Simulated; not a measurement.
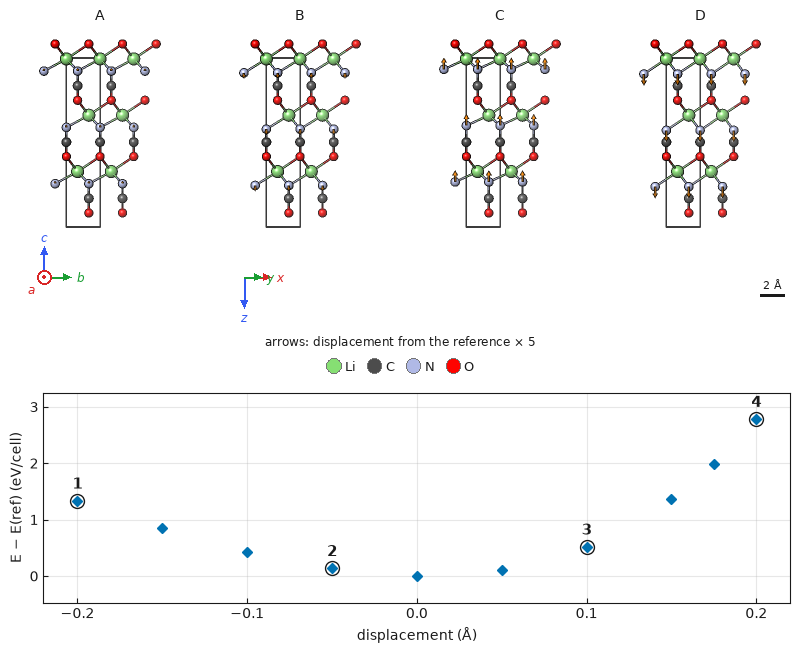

Crystalline LiCNO (R3m): the whole N sublattice is shifted rigidly, along Cartesian [0 0 1], all else fixed. The frames are shuffled; the numbered points of the plot belong to them. A ball-and-stick model of the conventional cell (3 times the calculation's cell), repeated 2 × 2 × 1 with one cell outlined, seen along the a axis. Orange arrows: displacements from the reference. Lengths and directions refer to the drawn axes.

The calculation used DFT LDA, scalar-relativistic, plane waves, PAW. Settings: plane-wave cutoff 420 eV; k-point mesh 9 × 9 × 9; occupations gaussian; smearing width 0.05 eV; no spin polarisation. Energies (free energies at the smearing named) are counted from the cell as listed in its source, which wasn't relaxed.

Q: Match the frames to the points.

A: Point 1 is frame C (the displacement −0.20 Å, 1.33 eV/cell); 2 is frame A (the displacement −0.05 Å, 0.13 eV/cell); 3 is frame B (the displacement 0.10 Å, 0.51 eV/cell); 4 is frame D (the displacement 0.20 Å, 2.78 eV/cell). Of the computed points the lowest is at the displacement 0.00 Å, 0.00 eV/cell. A fit over the points gives a curvature at zero of about 95 eV/Å² per cell. The well is lopsided: at ±0.200 Å the energy is 2.1 times higher on the positive side. At the highest point the shortest interatomic distance is 0.99 Å, against 1.19 Å in the reference. The distortion keeps the space group R3m.

Cost: 10 of the runs behind this (LDA single point; inputs of 4 atoms) needed 5.1 to 5.6 s of wall time each (median 5.3 s), on one thread (processor not recorded). The program was a development build.
